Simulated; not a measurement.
**B5N5O (slab): density, localisation and related maps**

Input

```
crystal:
  lattice:
    - [2.5064380638, 0.0, 0.0]
    - [-1.2532190319, 2.1706390363, 0.0]
    - [0.0, 0.0, 32.2336960307]
  atoms:
    - { symbol: B, position: [0.6666666667, 0.3333333333, 0.2636992045] }
    - { symbol: "N", position: [0.3333333333, 0.6666666667, 0.2636992045] }
    - { symbol: B, position: [0.3333333333, 0.6666666667, 0.3663378844] }
    - { symbol: "N", position: [0.6666666667, 0.3333333333, 0.3663378844] }
    - { symbol: B, position: [0.6666666667, 0.3333333333, 0.4689765642] }
    - { symbol: "N", position: [0.3333333333, 0.6666666667, 0.4689765642] }
    - { symbol: B, position: [0.3333333333, 0.6666666667, 0.571615244] }
    - { symbol: "N", position: [0.6666666667, 0.3333333333, 0.571615244] }
    - { symbol: B, position: [0.6666666667, 0.3333333333, 0.6742539239] }
    - { symbol: "N", position: [0.3333333333, 0.6666666667, 0.6742539239] }
    - { symbol: O, position: [0.0, 0.0, 0.6866632982], spin: 2.0 }
basis:
  ecutwfc: 420
kpoints:
  mp_grid: { grid: [12, 12, 1] }
hamiltonian:
  xc: pbe
  dispersion: d3bj
scf:
  occupations: { method: gaussian, width: 0.05 }
output:
  forces: true
  eigenvalues: true
  populations: true
  write_density: true
  write_potential: true
  elf: true
  volumetric_format: npy
magnetization:
  spin_polarized: true
relax:
  adjacent_minimum: "off"
  f_tol: 0.03
  max_steps: 70
  constraints: [{ sites: [0, 1, 2, 3] }]
efield:
  axis: 3
  dipole_correction: true
  ramp_width: 0.04
```

Command:

```sh
dft run input.yaml --threads 1 --pin off --max-ram 2560MiB --backend cpu --events-out ev --progress --plain --runs-dir out
```

The fields are those of the relaxed geometry.

The SCF solution may not be the lowest one; the program warned that a starting moment wasn't kept; spin-polarised.

All numbers below come from DFT PBE+D3(BJ), scalar-relativistic, plane waves, PAW.

In a PAW calculation such maps are meaningful between the atoms, not at the nuclei.

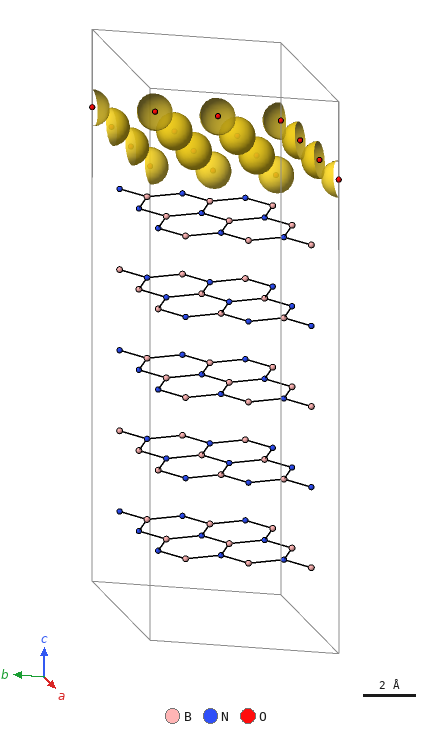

Figure 1. Isosurface of the magnetisation density (up minus down) at +0.3 e/Å³ (yellow), seen at an oblique angle. Sticks mark near contacts.

Which atoms carry the moments, and with what signs?

Answer. The spin density sits on O: +1.9 μB in one cell of 11 atoms: a single local moment. The cell of the calculation (11 atoms) carries 2.0 μB of net spin moment.

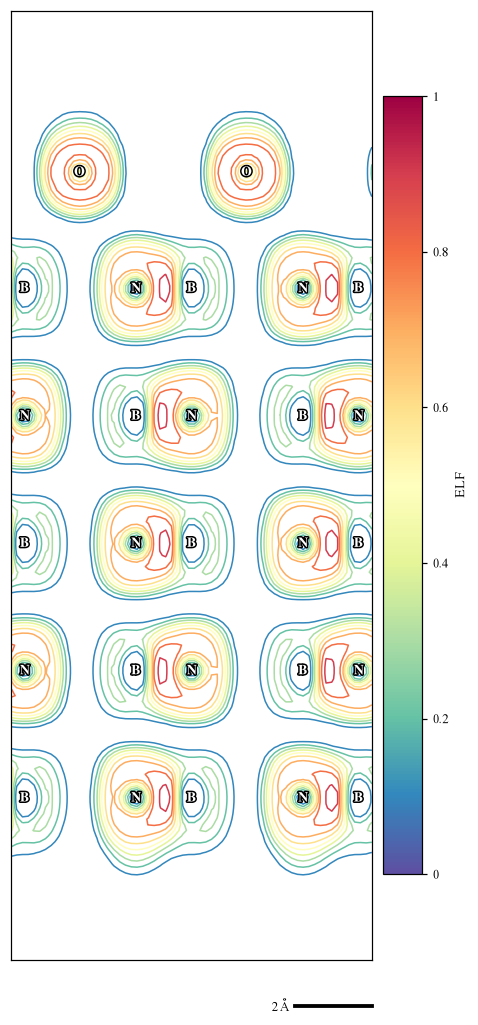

Figure 2. Electron localisation function on the (110) plane of the calculation cell, a cut from vacuum to vacuum.

Describe what can be read from this map.

Answer. The plane passes through B, N and O nuclei. B–N (1.45 Å): the ELF peaks at about 0.95 between the atoms, as expected for a polar covalent bond.

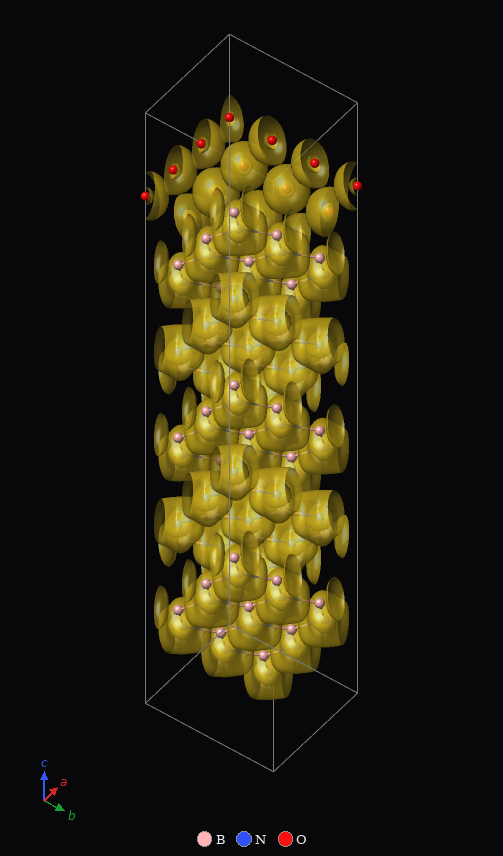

Figure 3. Isosurface of the electron localisation function at 0.7 (yellow), seen at an oblique angle. Core shells and regions of very low density are left out. Sticks mark near contacts.

Where are the electrons localised?

Answer. At this value the surface marks out five regions on N in which the atom's valence shell and bonds are merged and one region wrapped around O (its valence shell), counted in one cell of 11 atoms. Counts are for one cell; the picture repeats the cell along the surface. Profiles from the grid: O–O (2.51 Å): the ELF is about 0.05 at the midpoint: no shared electron pair shows on this line.

Time and hardware: the PBE+D3(BJ) relaxation behind this (11 atoms in its input) took 6.8 min of wall time on one thread of Intel Xeon 6975P-C (Granite Rapids), with a peak memory of 0.59 GiB. The host was shared, and the program was a development build.
